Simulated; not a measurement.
## Electronic structure of HRh₁₆S (slab) in real space

Input

```
crystal:
  lattice:
    - [5.4163401145, 0.0, 0.0]
    - [0.0, 5.4163401145, 0.0]
    - [0.0, 0.0, 25.3448962362]
  atoms:
    - { symbol: Rh, position: [0.25, 0.25, 0.3353732412] }
    - { symbol: Rh, position: [0.25, 0.75, 0.3353732412] }
    - { symbol: Rh, position: [0.75, 0.25, 0.3353732412] }
    - { symbol: Rh, position: [0.75, 0.75, 0.3353732412] }
    - { symbol: Rh, position: [0.5, 0.5, 0.4109294951] }
    - { symbol: Rh, position: [0.5, 0.0, 0.4109294951] }
    - { symbol: Rh, position: [0.0, 0.5, 0.4109294951] }
    - { symbol: Rh, position: [0.0, 0.0, 0.4109294951] }
    - { symbol: Rh, position: [0.75, 0.75, 0.4864589799] }
    - { symbol: Rh, position: [0.75, 0.25, 0.4864589799] }
    - { symbol: Rh, position: [0.25, 0.75, 0.4864589799] }
    - { symbol: Rh, position: [0.25, 0.25, 0.4864589799] }
    - { symbol: Rh, position: [0.0, 0.0, 0.559265052] }
    - { symbol: Rh, position: [0.0, 0.5, 0.559265052] }
    - { symbol: Rh, position: [0.5, 0.0, 0.559265052] }
    - { symbol: Rh, position: [0.5, 0.5, 0.559265052] }
    - { symbol: S, position: [0.0, 0.0, 0.6571151271] }
    - { symbol: H, position: [0.2193228747, -0.0313478032, 0.6807885323] }
basis:
  ecutwfc: 420
kpoints:
  mp_grid: { grid: [6, 6, 1] }
hamiltonian:
  xc: pbe
scf:
  occupations: { method: gaussian, width: 0.1 }
output:
  forces: true
  eigenvalues: true
  write_density: true
  write_potential: true
  elf: true
  volumetric_format: npy
relax:
  adjacent_minimum: "off"
  f_tol: 0.03
  max_steps: 70
  constraints: [{ sites: [0, 1, 2, 3, 4, 5, 6, 7] }]
efield:
  axis: 3
  dipole_correction: true
  ramp_width: 0.04
```

Launched as:

```sh
dft run input.yaml --threads 4 --pin off --max-ram 10240MiB --backend cpu --events-out ev --progress --plain --runs-dir out
```

The fields are those of the run's last geometry, not of the input's.

Relaxed with some atoms held in place (force components of up to 0.6 eV/Å remain on those); computed without spin polarisation.

The calculation used DFT PBE, scalar-relativistic, plane waves, PAW.

In a PAW calculation such maps are meaningful between the atoms, not at the nuclei.

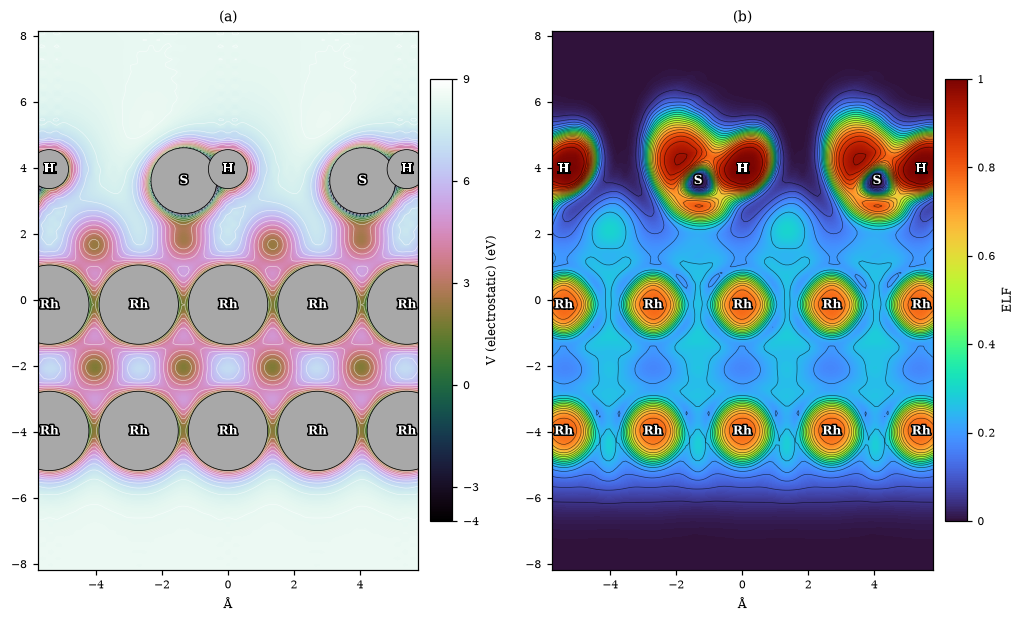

Figure 1. (a) electrostatic potential (local pseudopotential plus Hartree) felt by an electron; (b) ELF on the (010) plane of the calculation cell, a cut from vacuum to vacuum. Grey discs cover the atomic cores in the potential map.

Q: What does the map show?

A: Atoms in the plane: Rh, S and H.
S–H (1.38 Å): the ELF climbs to about 1 towards the hydrogen, as it does in any bond to H: a covalent bond by its length.
The features right at Rh lie inside the PAW spheres, where the map follows smoothed inner orbitals and isn't to be read closely.
Outside the cores the potential energy rises away from the atoms and is highest in the vacuum; its zero is arbitrary.

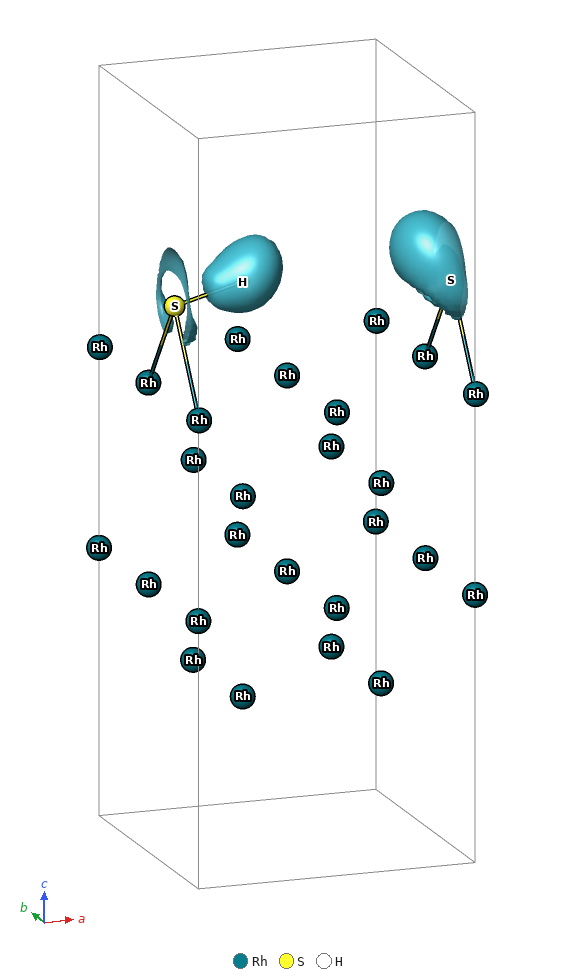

Figure 2. Isosurface of the electron localisation function at 0.85 (cyan), seen slightly off an axis. Only the valence region is drawn (cores and ρ < 0.01 e/Å³ removed). Sticks mark near contacts.

Q: Where are the electrons localised?

A: The ELF exceeds this value in one region around a hydrogen nucleus and one lobe on S, pointing away from the bonds (lone pairs), counted in one cell of 18 atoms. Counts are for one cell; the picture repeats the cell along the surface.


 Rh–S (2.29 Å): the ELF peaks at about 0.85 in the valence shell of S, 0.8 Å from its nucleus, and is about 0.40 at the midpoint.

Q: Metal or insulator at this level of theory?

A: It has no gap at the Fermi level at this level of theory.

The PBE relaxation behind this (18 atoms in its input) took 19 min on 4 threads of Intel Xeon Platinum 8259CL (Skylake/Cascade Lake), with a peak memory of 3.7 GiB. The host was shared, so the time is rough. The program was a development build.
